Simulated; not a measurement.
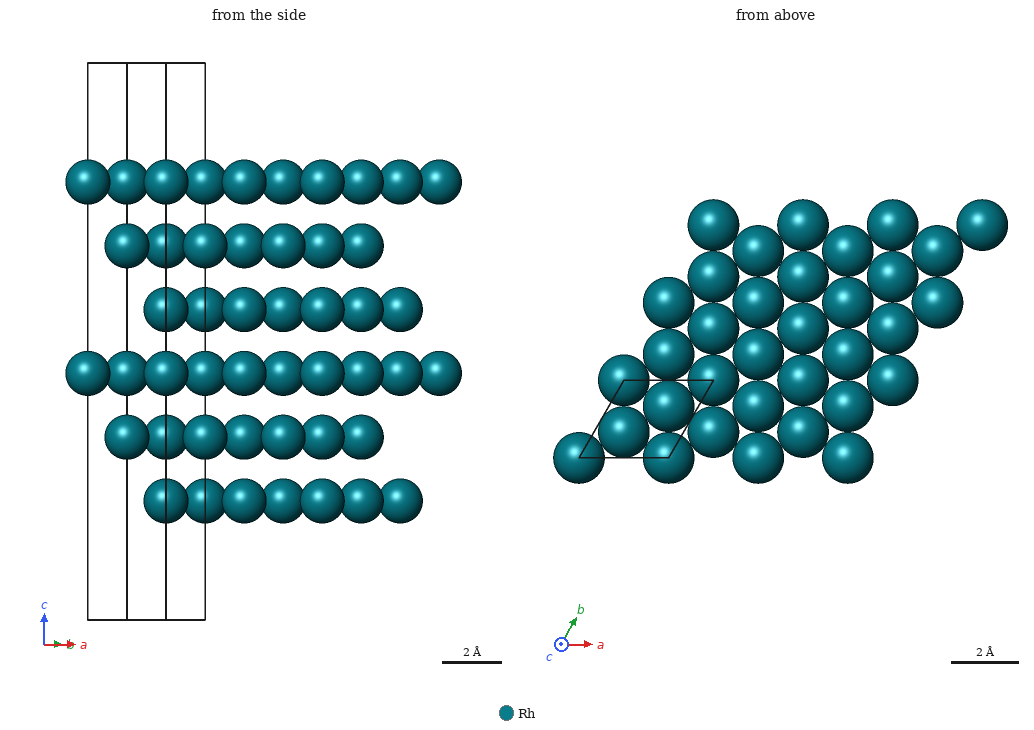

A spheres-only picture of a periodic slab, seen from the side and from above. The surface normal points up in side views; the box is the simulation cell. 3×3 cells are drawn in the plane, with atoms at the edges repeated.

The cell holds 6 Rh.

Question: Give the thickness from the bottom atom to the top atom.

Answer: About 11 Å from the lowest to the highest atom, with about 8 Å of vacuum to the next image.

Question: Give the sequence of planes from the top.

Answer: Six planes: Rh / Rh / Rh / Rh / Rh / Rh.

The model was built from a structure as deposited in the Crystallography Open Database. The crystal was then opened or pressed together across a cut. It went into a calculation with the program.

Time and hardware: the PBE single point behind this (6 atoms in its input) took 48 s of wall time on 2 threads of Arm Neoverse V1, with a peak memory of 0.94 GiB. The host was shared, and the program was a development build.
